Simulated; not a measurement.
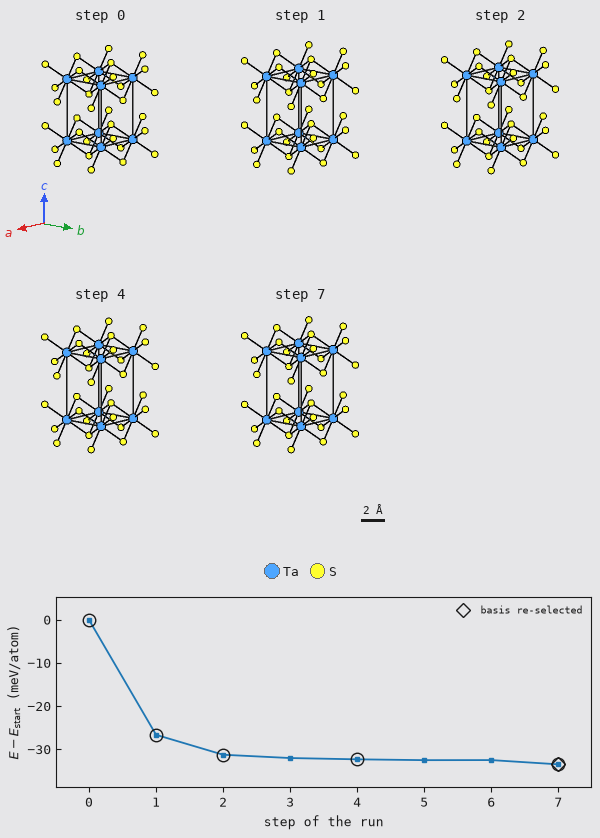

Frames of a relaxation of solid TaS2 (built on the TaS2-type type) (coarse preliminary run), marked on the history of the run. A ball-and-stick model of the cell of the calculation, seen from a free direction.

The calculation used DFT PBE, scalar-relativistic, plane waves, PAW. (plane-wave cutoff 420 eV; k-point mesh 6 × 6 × 4; occupations gaussian; smearing width 0.05 eV; collinear spin; cell and atoms relaxed; force threshold 0.03 eV/Å; at most 60 steps)

Describe the path.

Answer. The largest moves relative to the cell, 0.12 Å, are those of S atoms. Ta stays in place. The volume changes by +14.1 %, with a = b 3.361 → 3.401 Å (+1.2 %), c 5.879 → 6.553 Å (+11.5 %). Near-neighbour distances that change, for instance: S–Ta 2.434 → 2.480 Å, Ta–Ta 3.361 → 3.401 Å. The space group stays P-3m1 (No. 164). After 6 accepted moves (7 points after the start) the energy has fallen by 33.5 meV per atom. Largest force component: 0.97 eV/Å at the start, 0.0098 eV/Å at the end. The pressure goes from 7.72 to 0.02 GPa. At 1 point the geometry stayed and the basis and grid were re-selected for the new cell (energy shift of 1.0 meV per atom at most each time). The program noted that the starting moments weren't kept. The run may lie on a higher electronic state than the lowest, so the end point isn't shown to be the ground-state structure. Energy changes below include the shifts from bases selected anew. From step 0 to 1: volume +7.2 %, energy −26.6 meV per atom. From step 1 to 2: S atoms move most (0.05 Å), volume +1.7 %, energy −4.6 meV per atom. From step 2 to 4: S atoms move most (0.04 Å), volume +2.0 %, energy −1.1 meV per atom. From step 4 to 7: S atoms move most (0.04 Å), volume +2.6 %, energy −1.2 meV per atom.

```
step  E − E(0), meV/atom  largest force component, eV/Å  pressure, GPa  volume, Å³/atom                      note
   0                0.00                         0.9719           7.72           19.174                          
   1              -26.63                         0.3594          -2.05           20.561                          
   2              -31.24                         0.0003          -0.09           20.912                          
   3              -32.01                         0.0454           0.51           21.067                          
   4              -32.30                         0.0308           0.32           21.327                          
   5              -32.49                         0.0094           0.03           21.608                          
   6              -32.48                         0.0106          -0.02           21.880                          
   7              -33.47                         0.0098           0.02           21.880  same geometry, new basis
```

Limits of the set-up: without a dispersion correction the spacing of layers or molecules that only dispersion holds together is unreliable.

Run time: the PBE cell relaxation behind this (3 atoms in its input) took 16 s (wall time) on 4 threads of Arm Neoverse V1, with a peak memory of 0.38 GiB. Launch command: `dft run input.yaml --threads 4 --pin off --max-ram 7168MiB --backend cpu --events-out ev --progress --plain --runs-dir out`. The host was shared with other jobs. The program was a development build.
